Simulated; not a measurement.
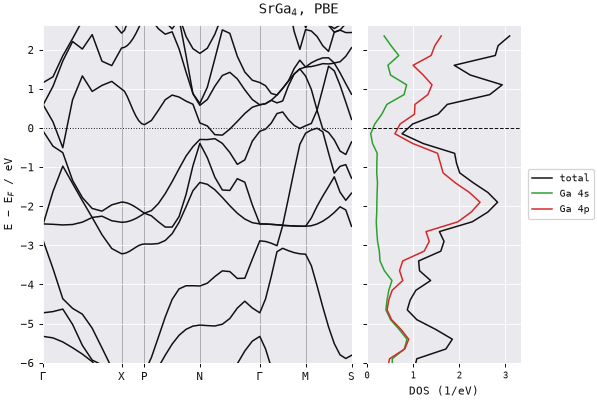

Band structure and density of states. Energies are counted from the Fermi level. The path runs straight from each named point to the next. The partial curves are projected on Löwdin-orthogonalised atomic shells.

System: SrGa₄, space group I4/mmm (No. 139), 5 atoms in the cell.

```yaml
crystal:
  lattice:
    - [0.00000, 4.43758, 0.00000]
    - [4.43758, 0.00000, 0.00000]
    - [2.21879, 2.21879, -5.37207]
  atoms:
    - { symbol: Sr, position: [0.00000, 0.00000, 0.00000] }
    - { symbol: Ga, position: [0.38000, 0.38000, 0.24000] }
    - { symbol: Ga, position: [0.62000, 0.62000, 0.76000] }
    - { symbol: Ga, position: [0.75000, 0.25000, 0.50000] }
    - { symbol: Ga, position: [0.25000, 0.75000, 0.50000] }
```

Level of theory: DFT with PBE, PAW plane waves, no spin polarisation, 8×8×6 k mesh, 420 eV cutoff.

Q: Is there a gap at the Fermi level?

A: A metal: bands cross the Fermi level along this path.

Q: What is the density of states at the Fermi level?

A: The density of states at the Fermi level is about 0.88 per eV and cell (mean within 0.25 eV), or 0.18 per atom.

Q: By band count a gap could open at this filling. What closes it?

A: The last band that the electron count would fill rises to 0.45 eV above the Fermi level between M and S, leaving holes there, and the next band dips to 0.51 eV below it between Γ and X, holding electrons: an overlap of 0.96 eV.

Q: Which states dominate at the Fermi level?

A: By projected weight, the states within 0.3 eV of the Fermi level are Ga 4p (85 %) and Ga 4s (15 %).

The atoms aren't at rest in this cell (largest force 0.3 eV/Å), so the relaxed material can differ.

Cost: the run behind this (5 atoms in its input) took 1.7 min on one thread (processor not recorded). The program was a development build.
